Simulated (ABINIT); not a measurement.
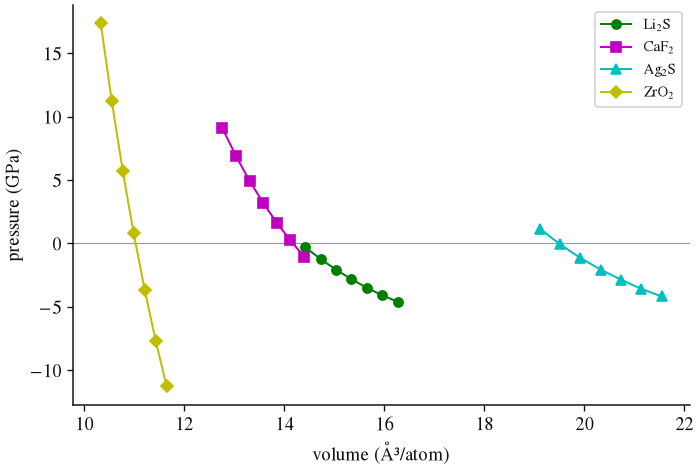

The plot gives the computed pressure against volume, with one curve for each compound, for Ag₂S, CaF₂, Li₂S and ZrO₂ (all in space group Fm-3m (No. 225)).

Method: plane-wave DFT, no spin polarisation; energies at scaled volumes of the given cell, shape and fractions fixed, counted from the fit's minimum, third-order Birch-Murnaghan fit (ABINIT 10.8.3). Level: revPBE with D3.

- occupations: Fermi–Dirac
- smearing width: 0.05 eV
- potentials: JTH PAW PBE v2.0

Settings that differ: Li2S: wave cutoff 544 eV, k mesh 8×8×8; CaF2: wave cutoff 626 eV, k mesh 8×8×8; Ag2S: wave cutoff 544 eV, k mesh 7×7×7; ZrO2: wave cutoff 626 eV, k mesh 9×9×9.

Order the curves by fitted equilibrium volume, smallest first.

Answer. ZrO₂ 11.046, CaF₂ 14.216, Li₂S 14.494, Ag₂S 19.516 Å³/atom.

Order the curves by fitted bulk modulus, smallest first.

Answer. Li₂S 47.9, Ag₂S 54.8, CaF₂ 65.0, ZrO₂ 230.1 GPa.

Note: pressures at fixed basis lie under the slope of the energies.

The computed values:

Li₂S:
| volume (Å³/atom) | pressure (GPa) |
| --- | --- |
| 14.42 | −0.31 |
| 14.73 | −1.24 |
| 15.04 | −2.07 |
| 15.34 | −2.82 |
| 15.65 | −3.49 |
| 15.96 | −4.09 |
| 16.26 | −4.59 |

CaF₂:
| volume (Å³/atom) | pressure (GPa) |
| --- | --- |
| 12.76 | 9.08 |
| 13.04 | 6.89 |
| 13.31 | 4.93 |
| 13.58 | 3.20 |
| 13.85 | 1.63 |
| 14.12 | 0.24 |
| 14.39 | −1.03 |

Ag₂S:
| volume (Å³/atom) | pressure (GPa) |
| --- | --- |
| 19.11 | 1.17 |
| 19.51 | −0.07 |
| 19.92 | −1.14 |
| 20.33 | −2.06 |
| 20.73 | −2.86 |
| 21.14 | −3.58 |
| 21.54 | −4.18 |

ZrO₂:
| volume (Å³/atom) | pressure (GPa) |
| --- | --- |
| 10.33 | 17.39 |
| 10.55 | 11.26 |
| 10.77 | 5.75 |
| 10.99 | 0.79 |
| 11.21 | −3.66 |
| 11.43 | −7.67 |
| 11.65 | −11.28 |

Cost: 4 timed runs behind this (revPBE+D3 equation of state; inputs of 3 atoms) needed 63 s to 2.8 min of wall time each, on one thread of Arm Neoverse V1 or Arm Neoverse V2. Launch command: `abinit run.abi > log 2>&1`. The hosts were shared with other jobs, which can slow a run.
